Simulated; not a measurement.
SiO2 (space group P3_121, No. 152). Coordinates: coordinates from a relaxation with DFT, r2SCAN, plane waves, PAW.

```
Si O
1.0
     4.91955    0.00000    0.00000
    -2.45977    4.26045    0.00000
     0.00000    0.00000    5.41495
Si O
3 6
Direct
  0.53111 0.53111 0.00000
  0.00000 0.46889 0.66667
  0.46889 0.00000 0.33333
  0.26918 0.41312 0.78442
  0.58688 0.85607 0.11775
  0.14393 0.73082 0.45109
  0.41312 0.26918 0.21558
  0.73082 0.14393 0.54891
  0.85607 0.58688 0.88225
```

Bonds are taken as O–Si below 1.8 Å. Simplification: prune 0- and 1-connected atoms, fold 2-connected ones into links.

Derive the underlying net.

The result is a uninodal 4-connected, three-periodic net: Si is a 4-connected node. O becomes part of the edges. It is the qtz net, known from quartz. It is a single net, without interpenetration.

```tsv
node	links	point symbol	coordination sequence
Si	4	6⁴·8²	4 12 30 52
```

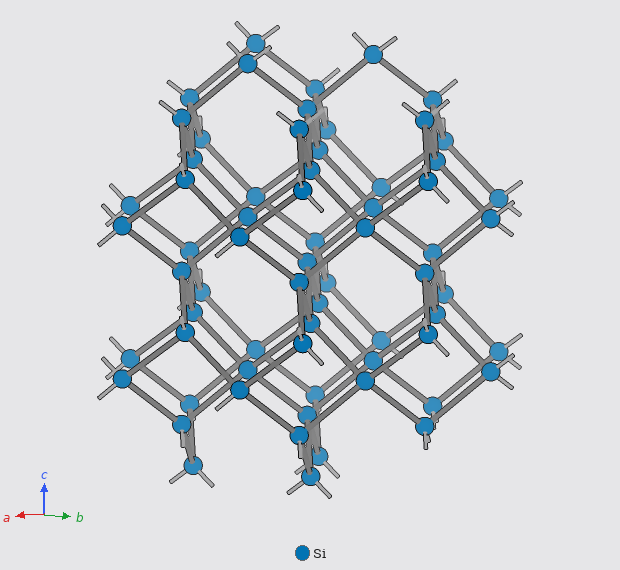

Nodes are coloured by topological kind. Short stubs are edges that leave the cut-out.

Time and hardware: the r2SCAN relaxation behind this (9 atoms in its input) took 33 s (wall time) on 2 threads of AMD EPYC 7R13 (Zen 3), with a peak memory of 0.78 GiB. The host was shared with other jobs. The program was a development build.
